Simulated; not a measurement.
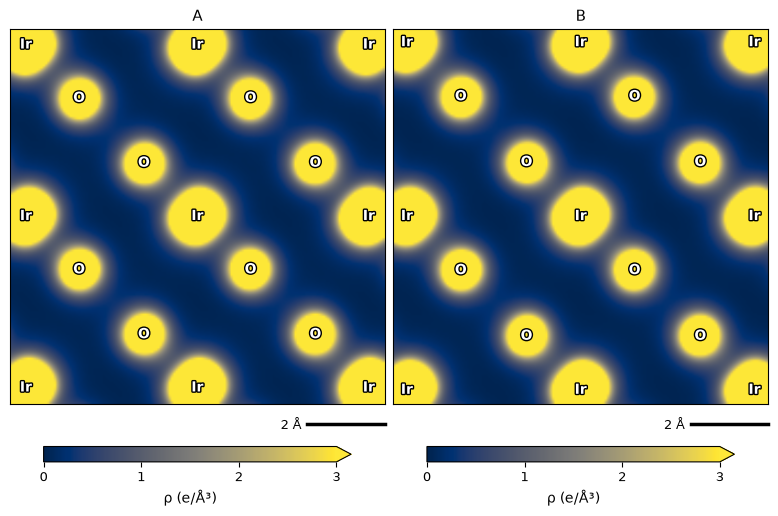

IrO₂. The valence electron density of two cells that differ in size, on the (001) plane of each (indices in the axes of the calculation cell), at one length scale and on one colour scale: B has 10.6 Å³ an atom and A 10.2.

Theory: DFT, PBE, PAW with the program's default frozen-core files, scalar-relativistic.

The density is the valence pseudo-density of a PAW calculation; it isn't the true density close to the nuclei.

**What changes from the larger cell to the smaller?**

From the larger cell to the smaller, the shortest Ir–O contact goes from 1.98 to 1.95 Å, and the density at its midpoint from 0.92 to 0.98 e/Å³; the pressure goes from 8 to 22 GPa.

Timing: of two timed runs behind this (inputs of 6 atoms), the shorter took 5.2 s of wall time and the longer 31 s, on 2 threads of Intel Xeon Platinum 8488C (Sapphire Rapids). The hosts were shared, and the program was a development build.
